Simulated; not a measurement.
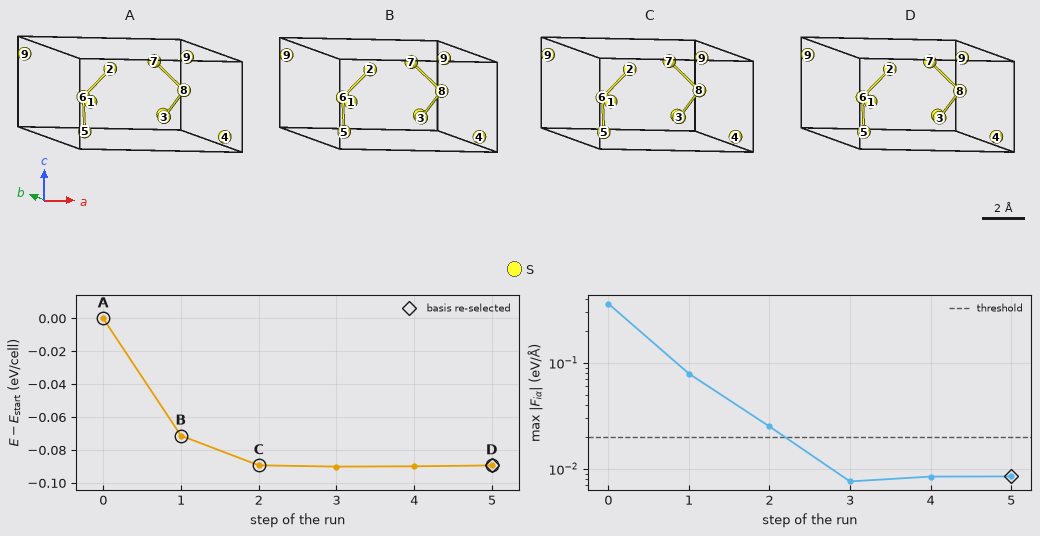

Frames of a relaxation of solid S (set up in P3_221), marked on the history of the run. A ball-and-stick model of the cell of the calculation, seen slightly off an axis.

These are results of DFT PBE+D3(BJ), scalar-relativistic, plane waves, PAW; settings changed, not measurements.

The input:
```yaml
crystal:
  lattice:
    - [7.8483716206, 0.0, 0.0]
    - [-3.9241858103, 6.7968892018, 0.0]
    - [0.0, 0.0, 4.37184727]
  atoms:
    - { symbol: S, position: [0.10746981, 0.10746981, 0.5] }
    - { symbol: S, position: [0.44970978, 0.68978987, 0.73359435] }
    - { symbol: S, position: [0.68978987, 0.44970978, 0.26640565] }
    - { symbol: S, position: [0.89253019, 0.0, 0.16666667] }
    - { symbol: S, position: [0.24008009, 0.55029022, 0.06692768] }
    - { symbol: S, position: [0.31021013, 0.75991991, 0.40026102] }
    - { symbol: S, position: [0.55029022, 0.24008009, 0.93307232] }
    - { symbol: S, position: [0.75991991, 0.31021013, 0.59973898] }
    - { symbol: S, position: [0.0, 0.89253019, 0.83333333] }
basis:
  ecutwfc: 420
kpoints:
  mp_grid: { grid: [9, 9, 9] }
hamiltonian:
  xc: pbe
  dispersion: d3bj
scf:
  occupations: { method: gaussian, width: 0.02 }
  eigensolver: { kind: davidson }
output:
  forces: true
  eigenvalues: true
  stress: true
relax:
  adjacent_minimum: "off"
  f_tol: 0.02
  max_steps: 70
  cell: { stress_tol: 0.1 }
```

Run as
```bash
dft run input.yaml --threads 2 --pin off --max-ram 5120MiB --backend cpu --events-out ev --progress --plain --runs-dir out
```

Q: Describe the path.

A: The energy falls by 89.3 meV per cell of the calculation in 4 accepted moves (5 points after the start). The largest force component goes from 0.36 to 0.0085 eV/Å. The pressure goes from 0.47 to −0.01 GPa. The SCF was repeated once at an unchanged geometry on a basis and grid sized afresh for the cell, which shifted the energy by 0.5 meV per cell of the calculation at most. The largest moves relative to the cell, 0.056 Å, are those of S1, S4 and S9. S9 goes along −b. The drawn cell changes as follows: a = b 7.848 → 7.458 Å (−5.0 %), c 4.372 → 4.380 Å (+0.2 %); the volume changes by −9.5 %. Among the contacts that change: S1–S4 2.063 → 2.083 Å, S2–S5 2.056 → 2.071 Å. The space group stays P3_221 (No. 154). Cost: 4.3 min on 2 threads of Arm Neoverse V1 (shared host), peak memory 0.66 GiB. Energy changes below include the shifts from bases selected anew. From step 0 to 1: S atoms move most (0.04 Å), volume −6.8 %, energy −71.2 meV per cell of the calculation. From step 1 to 2: S atoms move most (0.02 Å), volume −4.0 %, energy −18.0 meV per cell of the calculation. From step 2 to 5: S atoms move most (0.02 Å), volume +1.0 %, energy −0.1 meV per cell of the calculation.
